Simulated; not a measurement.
# Run report: ZrN, geometry relaxation (part 1 of 4)

ZrN (interface cell, 24 atoms in the cell), computed with DFT PBE, scalar-relativistic, plane waves, PAW, no spin polarisation.

The structure derives from an entry of the Crystallography Open Database. It belongs to a series of runs on one base structure; here: symmetric tilt boundary Sigma 3 (1 1 1), mirror on a plane, shift [0, 0], species swapped.

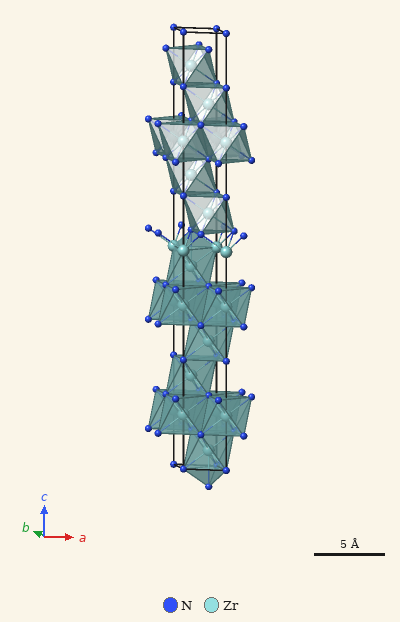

**Figure 1.** The input geometry (polyhedral view of the cell of the calculation, seen slightly off an axis; polyhedra are completed across the faces of the cell).

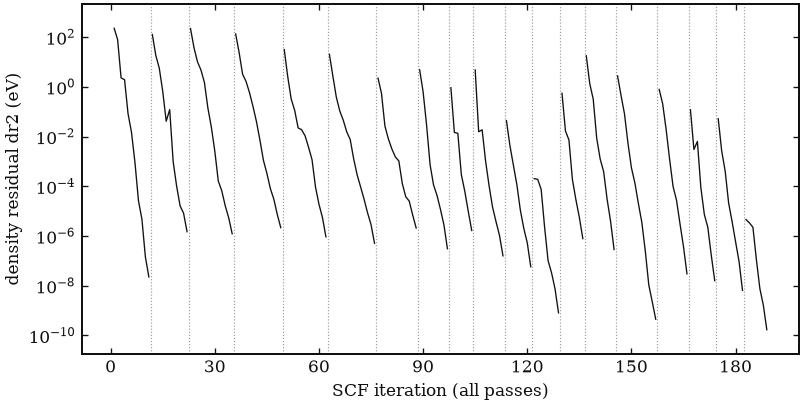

**Figure 2.** Convergence of the self-consistent field: density residual dr2 against the SCF iteration. The dotted lines part the SCF passes of the relaxation: geometry steps, rejected trials and re-solves on a re-selected basis. The 19 passes take 7 to 14 iterations each, 189 in all.

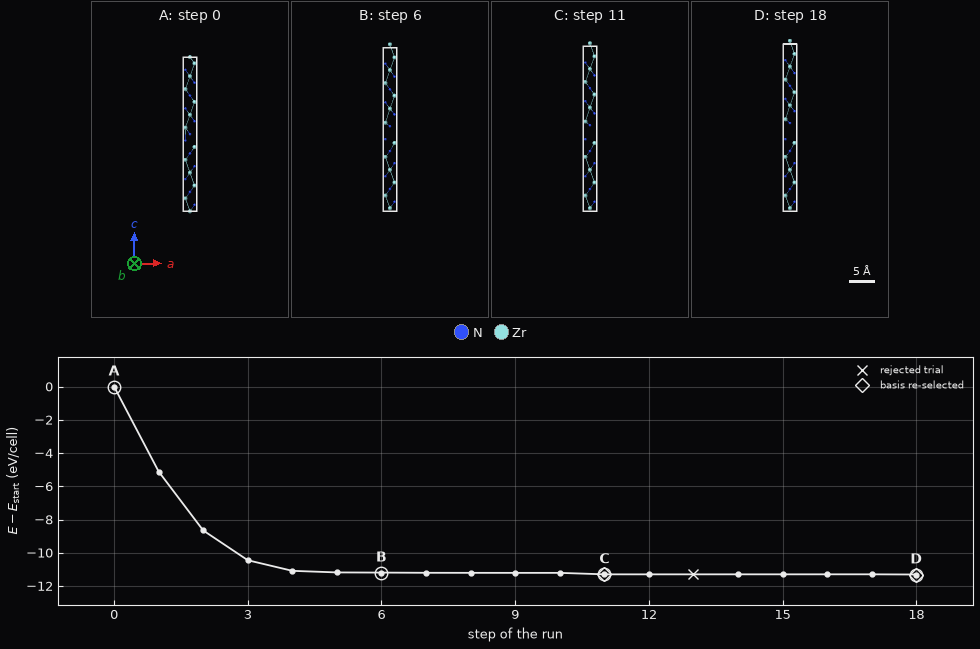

**Figure 3.** Frames of the relaxation (ball-and-stick view of the cell of the calculation (origin shifted), along the b axis) above the curves, on which the letters mark them (the first geometry is step 0 here and step 1 in the log).

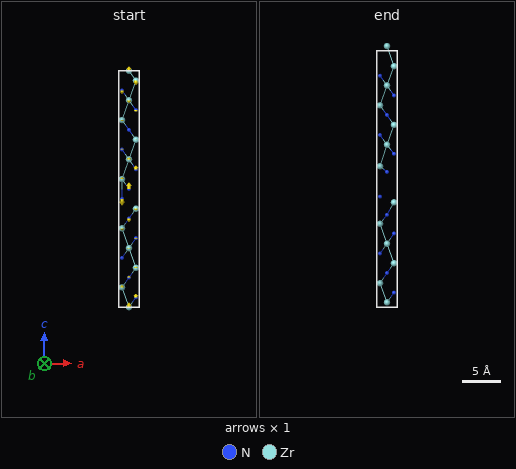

**Figure 4.** Before (left) and after (right) the relaxation, at one scale (ball-and-stick view of the cell of the calculation (origin shifted), along the b axis). The yellow arrows give the displacements (without the part carried along by the change of the cell), at true length. The largest moves relative to the cell, 0.95 Å, are those of N1 and N14. By element the largest moves are N 0.95 Å, Zr 0.64 Å. Cell: a = b stay at 3.249 Å, c 31.833 → 34.530 Å (+8.5 %). Volume +8.5 %. Among the contacts that change: Zr3–N14 2.653 → 4.099 Å, Zr11–N22 2.653 → 4.021 Å, Zr11–Zr24 2.297 → 3.301 Å, N14–Zr15 2.297 → 2.028 Å. Near contacts open: Zr11–N22 (2.65 → 4.02 Å), Zr3–N14 (2.65 → 4.10 Å). Among the angles that change: Zr3–N1–Zr3 90.0° → 106.5°, Zr15–N14–Zr15 90.0° → 106.4°, Zr15–N13–Zr15 90.0° → 80.5°. The energy falls by 11.295 eV per cell of the calculation in 16 geometry steps. The largest force component goes from 11 to 0.0025 eV/Å. Pressure: 6.72 GPa at the start and 2.55 GPa at the end. The line search rejected the trial step at point 13 (counted from 0) and went back. 1 further SCF at an unchanged geometry re-selected the plane-wave basis for the new cell. The energy change given includes the shifts at the re-selections in mid-walk, which come without any move. A last SCF at the same geometry on a re-selected plane-wave basis shifts the energy by −11.7 meV per cell of the calculation. (Atoms are counted from 1 in the order of the input.)

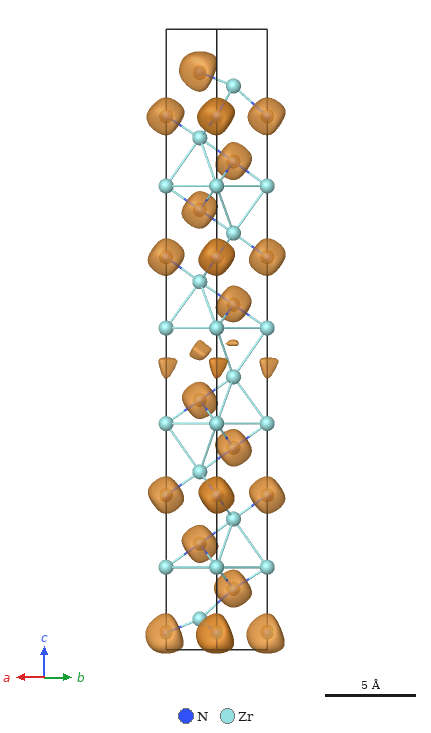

**Figure 5.** Isosurface of the electron localisation function at 0.6 (orange), seen along [110]. Only the valence region is drawn (cores and ρ < 0.01 e/Å³ removed). Sticks mark near contacts. The outline is the calculation cell. Along the contacts the grid gives the following. Zr–N (2.03 Å): the ELF peaks at about 0.80 in the valence shell of N, 0.6 Å from its nucleus, and drops to about 0.30 between the two atoms; a polar contact without a shared pair, in a metal. Zr–Zr (3.19 Å): the ELF is about 0.15 at the midpoint; no shared electron pair. The fields are those of the smooth PAW valence density.

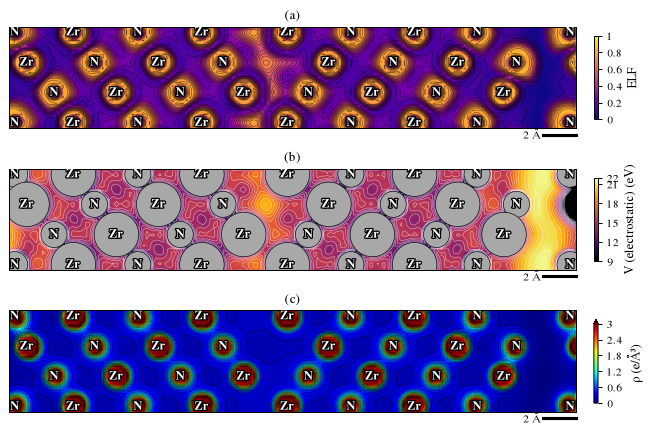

**Figure 6.** (a) electron localisation function; (b) electrostatic potential (local pseudopotential plus Hartree) felt by an electron; (c) valence pseudo-density on the (110) plane of the calculation cell. Grey discs, where drawn, cover atomic cores. Atoms in the plane: N and Zr. Zr–N (2.03 Å): ρ is about 0.87 e/Å³ halfway; the ELF peaks at about 0.80 in the valence shell of N, 0.6 Å from its nucleus, and drops to about 0.30 between the two atoms; a polar contact without a shared pair, in a metal. Zr–Zr (3.19 Å): ρ is about 0.17 e/Å³ halfway; the ELF is about 0.15 at the midpoint; no shared electron pair. Zr–N (2.23 Å): the density is about 0.54 e/Å³ at the midpoint; the ELF peaks at about 0.80 in the valence shell of N, 0.6 Å from its nucleus, and drops to about 0.20 between the two atoms; a polar contact without a shared pair, in a metal. Zr–N (2.28 Å): ρ at the midpoint is about 0.48 e/Å³; the ELF peaks at about 0.80 in the valence shell of N, 0.7 Å from its nucleus, and drops to about 0.20 between the two atoms; a polar contact without a shared pair, in a metal. Zr–N (2.32 Å): the density is about 0.43 e/Å³ at the midpoint; the ELF peaks at about 0.80 in the valence shell of N, 0.7 Å from its nucleus, and drops to about 0.15 between the two atoms (no shared pair; the contact is polar). Away from the nuclei the density in this plane falls to 0.007 e/Å³ at its lowest. The strong features right at Zr lie inside the PAW spheres (semicore, d or f shells) and say nothing about bonding. Outside the cores the potential energy rises away from the atoms and is highest about 1.6 Å from the nearest atoms; outside the discs it spans about 12 eV, and its zero is arbitrary.

The input that produced these results follows, with the program's output.

## Input file
```yaml
crystal:
  lattice:
    - [3.2489768949, 0.0, 0.0]
    - [-1.6244884475, 2.8136965273, 0.0]
    - [0.0, 0.0, 31.8333423148]
  atoms:
    - { symbol: "N", position: [0.0, 0.0, 0.0] }
    - { symbol: Zr, position: [0.0, 0.0, 0.125] }
    - { symbol: Zr, position: [0.6666666667, 0.3333333333, 0.0416666667] }
    - { symbol: "N", position: [0.3333333333, 0.6666666667, 0.0833333333] }
    - { symbol: Zr, position: [0.3333333333, 0.6666666667, 0.2083333333] }
    - { symbol: "N", position: [0.6666666667, 0.3333333333, 0.1666666667] }
    - { symbol: "N", position: [1.0, 1.0, 0.25] }
    - { symbol: Zr, position: [1.0, 0.0, 0.375] }
    - { symbol: Zr, position: [0.6666666667, 0.3333333333, 0.2916666667] }
    - { symbol: "N", position: [0.3333333333, 0.6666666667, 0.3333333333] }
    - { symbol: Zr, position: [0.3333333333, 0.6666666667, 0.4583333333] }
    - { symbol: "N", position: [0.6666666667, 0.3333333333, 0.4166666667] }
    - { symbol: "N", position: [0.0, 0.0, 0.875] }
    - { symbol: "N", position: [0.6666666667, 0.3333333333, 0.9583333333] }
    - { symbol: Zr, position: [0.3333333333, 0.6666666667, 0.9166666667] }
    - { symbol: "N", position: [0.3333333333, 0.6666666667, 0.7916666667] }
    - { symbol: Zr, position: [0.6666666667, 0.3333333333, 0.8333333333] }
    - { symbol: Zr, position: [1.0, 1.0, 0.75] }
    - { symbol: "N", position: [1.0, 0.0, 0.625] }
    - { symbol: "N", position: [0.6666666667, 0.3333333333, 0.7083333333] }
    - { symbol: Zr, position: [0.3333333333, 0.6666666667, 0.6666666667] }
    - { symbol: "N", position: [0.3333333333, 0.6666666667, 0.5416666667] }
    - { symbol: Zr, position: [0.6666666667, 0.3333333333, 0.5833333333] }
    - { symbol: Zr, position: [1.0, 1.0, 0.5] }
basis:
  ecutwfc: 420
kpoints:
  mp_grid: { grid: [12, 12, 1] }
hamiltonian:
  xc: pbe
scf:
  occupations: { method: gaussian, width: 0.1 }
output:
  forces: true
  stress: true
  eigenvalues: true
  populations: true
  write_density: true
  write_potential: true
  elf: true
  volumetric_format: npy
relax:
  adjacent_minimum: "off"
  f_tol: 0.02
  max_steps: 60
  cell: { fix: [a, b, alpha, beta, gamma], stress_tol: 0.1 }
```

Launch command:
```bash
dft run input.yaml --threads 2 --pin off --max-ram 5120MiB --backend cpu --events-out ev --progress --plain --runs-dir out
```

## What the program printed
```
Engine: dft, aarch64-unknown-linux-gnu
Pseudopotentials: kind: paw
Pseudopotential: N, paw, valence charge 5, recommended cutoff 420 eV (normal), N.paw
Pseudopotential: Zr, paw, valence charge 12, recommended cutoff 420 eV (normal), Zr.paw
Functional definition: PBE
  parameter kappa = 0.804
  parameter beta = 0.06672455060314922
  exchange = pbe_x(kappa = kappa, mu = beta*pi^2/3)
  correlation = pbe_c(beta = beta)
Crystal: 24 atoms, lattice volume = 291.009 Å³
Basis set: ecut = 420 eV, 5759 PW (Γ), exchange–correlation on 48×48×432 points (8 copies of the dense FFT grid, shifted against one another)
Bands: 126, of which v1, the nominal top of the filled ones, is band 102 counted from 1 (101 counted from 0)
Symmetry: 6 space group operations
Space group: P3m1 (ITA 156), of the structure as read, at distance tolerance 6.6e-5 Å
k-points: 19 of 144 (time reversal used)
Non-local potential: N, projectors of the file, l = 0: 2, l = 1: 2, l = 2: 1
Non-local potential: Zr, projectors of the file, l = 0: 3, l = 1: 2, l = 2: 2, l = 3: 2
PAW form: soft (Blöchl's): semilocal exchange-correlation on the pseudo side does not see the compensation charge
PAW one-centre angular grid: N, 110 points (default); XC on 64 Gauss nodes
PAW one-centre angular grid: Zr, 590 points (default); XC on 64 Gauss nodes
Initial density: superposition of atomic densities (neutral atoms: chi_scale 0, normalization atom), corrected by the library's trained network
Initial wavefunctions: pseudopotential atomic-orbital guess
Functional: x = pbe(κ = 0.804, μ = 0.2195149727645171), c = pbe(β = 0.06672455060314922)
SCF iter   1: F=—  HF=-54841.972182 eV  |F-HF|=—  |Δ(HF+E_count)|=         —  Δρ=3.43e-2  dr2=2.27e2  ethr=1.77e-3  ⟨swp⟩=4.5  Hψ=9081  notcnv=0  defer=2
preconditioner: auto → Kerker (q_TF=auto, 2.571 Å⁻¹)  [metal: Δε(μ)=0.032 eV  Ē_g=16.945 eV  σ=0.100 eV  W_gap=0.18  n_scr=104 (ndim 8)  ℏωp=29.2 eV  f_vac=0.000  D(μ)=8.44/eV (n_scr^D=52)]
SCF iter   2: F=—  HF=-54840.835760 eV  |F-HF|=—  |Δ(HF+E_count)|=    1.14e0  Δρ=1.55e-2  dr2=7.98e1  ethr=1.77e-3  ⟨swp⟩=1.5  Hψ=2788  notcnv=0  defer=23
SCF iter   3: F=—  HF=-54840.311818 eV  |F-HF|=—  |Δ(HF+E_count)|=   5.24e-1  Δρ=9.48e-3  dr2=2.28e0  ethr=1.77e-3  ⟨swp⟩=2.1  Hψ=2651  notcnv=0  defer=47
SCF iter   4: F=—  HF=-54840.264516 eV  |F-HF|=—  |Δ(HF+E_count)|=   4.73e-2  Δρ=4.04e-3  dr2=1.93e0  ethr=1.12e-3  ⟨swp⟩=1.8  Hψ=2752  notcnv=0  defer=251
SCF iter   5: F=—  HF=-54840.252911 eV  |F-HF|=—  |Δ(HF+E_count)|=   1.16e-2  Δρ=7.12e-4  dr2=8.41e-2  ethr=9.48e-4  ⟨swp⟩=1.0  Hψ=2147  notcnv=0  defer=254
SCF iter   6: F=—  HF=-54840.251803 eV  |F-HF|=—  |Δ(HF+E_count)|=   1.11e-3  Δρ=4.53e-4  dr2=1.48e-2  ethr=4.12e-5  ⟨swp⟩=1.0  Hψ=2107  notcnv=0  defer=254
SCF iter   7: F=—  HF=-54840.251657 eV  |F-HF|=—  |Δ(HF+E_count)|=   1.46e-4  Δρ=1.04e-4  dr2=8.98e-4  ethr=7.26e-6  ⟨swp⟩=1.1  Hψ=2108  notcnv=0  defer=254
SCF iter   8: F=—  HF=-54840.251635 eV  |F-HF|=—  |Δ(HF+E_count)|=   2.19e-5  Δρ=3.58e-5  dr2=2.67e-5  ethr=4.40e-7  ⟨swp⟩=2.0  Hψ=2401  notcnv=0  defer=254
SCF iter   9: F=—  HF=-54840.251528 eV  |F-HF|=—  |Δ(HF+E_count)|=   1.06e-4  Δρ=1.18e-5  dr2=4.77e-6  ethr=1.31e-8  ⟨swp⟩=2.1  Hψ=3177  notcnv=0  defer=263
SCF iter  10: F=—  HF=-54840.251528 eV  |F-HF|=—  |Δ(HF+E_count)|=   1.72e-8  Δρ=4.36e-6  dr2=1.44e-7  ethr=2.34e-9  ⟨swp⟩=1.8  Hψ=2141  notcnv=0  defer=263
SCF iter  11: F=-54840.251528 eV  HF=-54840.251528 eV  |F-HF|=1.82e-8  |Δ(HF+E_count)|=   7.46e-9  Δρ=1.39e-6  dr2=2.26e-8  ethr=4.90e-11  ⟨swp⟩=19.3  Hψ=17673  notcnv=0
SCF 1 converged in 11 iterations: F = -54840.251528 eV  dr2 = 2.26e-8
  greatest PAW one-centre occupation: 0.996 electrons in one spin orbital (limit 2), on the Zr atom at site 10 (counted from 0), in its partial waves of l = 0
relax step   1: F+E_penalty+E_count = -54840.25152831 eV  Δ(F+E_penalty+E_count) = +0.000e0 eV  max|allowed force component| = 1.123e1 eV/Å  Δτ_max = 0.0000 Å  P = +6.717 GPa  Ω = 291.009 Å³  fix = [a, b, alpha, beta, gamma]  reactions: a +6.769, b +6.769 GPa  (11 SCF iters, dr2 threshold 1.00e-7 eV, accepted)
Crystal: 24 atoms, lattice volume = 292.795 Å³
Basis set: ecut = 420 eV, 5855 PW (Γ), exchange–correlation on 48×48×432 points (8 copies of the dense FFT grid, shifted against one another)
Initial density: handed on by an earlier stage of this run
Initial wavefunctions: those handed on with the density
SCF iter   1: F=—  HF=-54848.072935 eV  |F-HF|=—  |Δ(HF+E_count)|=         —  Δρ=4.31e-2  dr2=1.27e2  ethr=3.10e-3  ⟨swp⟩=10.4  Hψ=10579  notcnv=0  defer=6
preconditioner: auto → Kerker (q_TF=auto, 2.569 Å⁻¹)  [metal: Δε(μ)=0.022 eV  Ē_g=17.012 eV  σ=0.100 eV  W_gap=0.12  n_scr=104 (ndim 8)  ℏωp=29.1 eV  f_vac=0.000  D(μ)=9.33/eV (n_scr^D=78)]
SCF iter   2: F=—  HF=-54845.953233 eV  |F-HF|=—  |Δ(HF+E_count)|=    2.12e0  Δρ=1.73e-2  dr2=1.84e1  ethr=3.10e-3  ⟨swp⟩=2.2  Hψ=3766  notcnv=0  defer=285
SCF iter   3: F=—  HF=-54845.609108 eV  |F-HF|=—  |Δ(HF+E_count)|=   3.44e-1  Δρ=1.13e-2  dr2=5.64e0  ethr=3.10e-3  ⟨swp⟩=1.1  Hψ=2687  notcnv=0  defer=282
SCF iter   4: F=—  HF=-54845.388407 eV  |F-HF|=—  |Δ(HF+E_count)|=   2.21e-1  Δρ=2.57e-3  dr2=6.56e-1  ethr=2.77e-3  ⟨swp⟩=2.1  Hψ=2359  notcnv=0  defer=281
SCF iter   5: F=—  HF=-54845.364233 eV  |F-HF|=—  |Δ(HF+E_count)|=   2.42e-2  Δρ=2.11e-3  dr2=4.14e-2  ethr=3.22e-4  ⟨swp⟩=1.2  Hψ=2688  notcnv=0  defer=292
SCF iter   6: F=—  HF=-54845.363878 eV  |F-HF|=—  |Δ(HF+E_count)|=   3.55e-4  Δρ=1.24e-3  dr2=1.21e-1  ethr=2.03e-5  ⟨swp⟩=2.0  Hψ=2927  notcnv=0  defer=292
SCF iter   7: F=—  HF=-54845.362768 eV  |F-HF|=—  |Δ(HF+E_count)|=   1.11e-3  Δρ=2.41e-4  dr2=9.87e-4  ethr=2.03e-5  ⟨swp⟩=1.1  Hψ=2092  notcnv=0  defer=292
SCF iter   8: F=—  HF=-54845.362661 eV  |F-HF|=—  |Δ(HF+E_count)|=   1.08e-4  Δρ=6.91e-5  dr2=1.01e-4  ethr=4.84e-7  ⟨swp⟩=2.0  Hψ=2718  notcnv=0  defer=291
SCF iter   9: F=—  HF=-54845.362657 eV  |F-HF|=—  |Δ(HF+E_count)|=   3.73e-6  Δρ=2.96e-5  dr2=1.62e-5  ethr=4.97e-8  ⟨swp⟩=2.0  Hψ=2975  notcnv=0  defer=291
SCF iter  10: F=—  HF=-54845.362656 eV  |F-HF|=—  |Δ(HF+E_count)|=   5.85e-7  Δρ=1.16e-5  dr2=8.25e-6  ethr=7.96e-9  ⟨swp⟩=2.0  Hψ=2631  notcnv=0  defer=291
SCF iter  11: F=-54845.362655 eV  HF=-54845.362656 eV  |F-HF|=1.47e-6  |Δ(HF+E_count)|=   1.44e-7  Δρ=3.83e-6  dr2=1.49e-6  ethr=1.18e-9  ⟨swp⟩=22.6  Hψ=20041  notcnv=0
SCF 2 converged in 11 iterations: F = -54845.362655 eV  dr2 = 1.49e-6
  greatest PAW one-centre occupation: 0.996 electrons in one spin orbital (limit 2), on the Zr atom at site 23 (counted from 0), in its partial waves of l = 0
relax step   2: F+E_penalty+E_count = -54845.36265458 eV  Δ(F+E_penalty+E_count) = -5.111e0 eV  max|allowed force component| = 6.813e0 eV/Å  Δτ_max = 0.1946 Å  P = +5.769 GPa  Ω = 292.795 Å³  energy of the carried Pulay correction = -4.150e-3 eV  fix = [a, b, alpha, beta, gamma]  reactions: a +5.053, b +5.053 GPa  (11 SCF iters, dr2 threshold 2.40e-6 eV, accepted)
[... from here on the SCF iterations and repeated set-up lines of each step are left out, up to the last step ...]
SCF 3 converged in 13 iterations: F = -54848.908700 eV  dr2 = 1.23e-6
relax step   3: F+E_penalty+E_count = -54848.90870013 eV  Δ(F+E_penalty+E_count) = -3.546e0 eV  max|allowed force component| = 2.441e0 eV/Å  Δτ_max = 0.1945 Å  P = +6.186 GPa  Ω = 297.314 Å³  energy of the carried Pulay correction = -1.453e-2 eV  fix = [a, b, alpha, beta, gamma]  reactions: a +6.116, b +6.116 GPa  (13 SCF iters, dr2 threshold 2.40e-6 eV, accepted)
SCF 4 converged in 14 iterations: F = -54850.699606 eV  dr2 = 2.16e-6
relax step   4: F+E_penalty+E_count = -54850.69960585 eV  Δ(F+E_penalty+E_count) = -1.791e0 eV  max|allowed force component| = 1.123e0 eV/Å  Δτ_max = 0.1992 Å  P = +4.587 GPa  Ω = 303.920 Å³  energy of the carried Pulay correction = -2.943e-2 eV  fix = [a, b, alpha, beta, gamma]  reactions: a +6.048, b +6.048 GPa  (14 SCF iters, dr2 threshold 2.40e-6 eV, accepted)
SCF 5 converged in 13 iterations: F = -54851.337606 eV  dr2 = 9.26e-7
```

Cost: a run of the PBE cell relaxation behind this (24 atoms in its input) took 25 min of wall time on 2 threads of Arm Neoverse V1, with a peak memory of 1.1 GiB. The host was shared, so the time is rough. The program was a development build.
